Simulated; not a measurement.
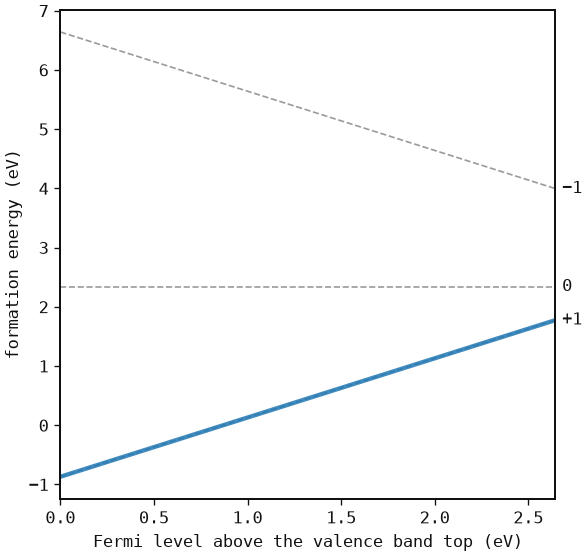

The plot gives the computed formation energy of each charge state against the Fermi level for substitution (removed Al, added Si) in AlGaN₂. The thick line follows the lowest charge state; the axis spans the host's computed gap.

The given structure:
```yaml
crystal:
  lattice:
    - [3.16830, 0.00000, 0.00000]
    - [0.00000, 3.16830, 0.00000]
    - [0.00000, 0.00000, 4.46310]
  atoms:
    - { symbol: Al, position: [0.50000, 0.50000, 0.50000] }
    - { symbol: Ga, position: [0.00000, 0.00000, 0.00000] }
    - { symbol: N, position: [0.50000, 0.00000, 0.73830] }
    - { symbol: N, position: [0.00000, 0.50000, 0.26170] }
```

How it was computed, with an electronic-structure code: charge states of a point defect in a periodic supercell, each relaxed, energies over the elements' standard states with the Fermi level at the host's valence band top, point-charge and potential alignment terms added, no band filling term, levels over that top; plane waves with PAW datasets; energies extrapolated to zero smearing. Level: PBE, allowed.

host atoms in supercell 16; wave cutoff 420 eV; k mesh 3×3×3; occupations Gaussian; smearing width 0.01 eV; k shift (0, 0, 0) (mesh steps); start displacement 0 Å; defect kind substitution; removed element Al; added element Si; defect place (0.5, 0.5, 0.5) (fraction of the host cell vector); host gap 2.645 eV; static dielectric xx yy zz (9.62, 9.62, 9.67).

### Where do the charge transition levels lie?

Charge +1 is the lowest at every Fermi level in the gap, so no transition level lies inside it.

### Which charge is stable in p-type, intrinsic and n-type conditions?

The lowest state is +1 at the valence band top, +1 at mid-gap and +1 at the conduction band bottom, 2.65 eV higher.

### What is the formation energy at mid-gap?

With the Fermi level at mid-gap the formation energy is 0.5 eV against the elements' standard states.

Keep in mind: charged cell in a neutralising background; coarse k mesh; fractional moment from partly filled bands; narrow smearing for a metal; no spin polarisation, a magnetic state may lie lower; odd k mesh can miss points on the zone edge; potential alignment in doubt; small supercell; symmetry that the supercell leaves at the site kept.

Wall-clock times with 16 atoms in the input: PBE single point, 3.3 s; PBE relaxation (3 runs), 12 to 31 s each. They ran on 4 threads of Arm Neoverse V1. Launch command: `dft run input.yaml --threads 4 --pin off --max-ram 8192MiB --backend cpu --events-out ev --progress --plain --runs-dir out`. The times give a sense of scale, and aren't a controlled comparison. The machines were shared with other jobs. The program was a development build.
